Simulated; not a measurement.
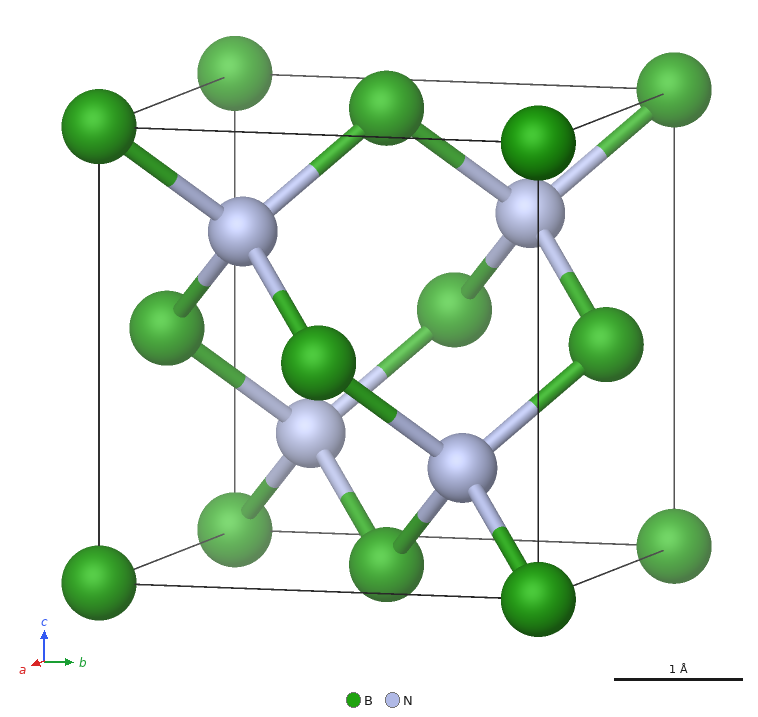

The figure gives a ball-and-stick picture of the atoms, viewed slightly off an axis. The frame is the conventional unit cell; atoms at its boundary are shown with their periodic copies.

The bonds drawn are B–N up to 1.80 Å (cut-off distances).

### What is the chemical formula?

BN. The cell holds 4 B, 4 N, counting shared atoms by their share.

### Identify the Bravais lattice.

Face-centred cubic.

### Space group?

F-43m (No. 216), with B on 4a and N on 4c.

### What structure family is shown?

Zinc blende (sphalerite type).

Starting structure: a structure listed in the Materials Project. Earlier steps of the study may have refined or changed the cell and positions. It was run through an electronic-structure code as a DFT input.

A run of the PBEsol phonon calculation behind this took 1.7 min (wall time) on one thread of Arm Neoverse V1, with a peak memory of 0.62 GiB. The host was shared, so the time is rough. The program was a development build.
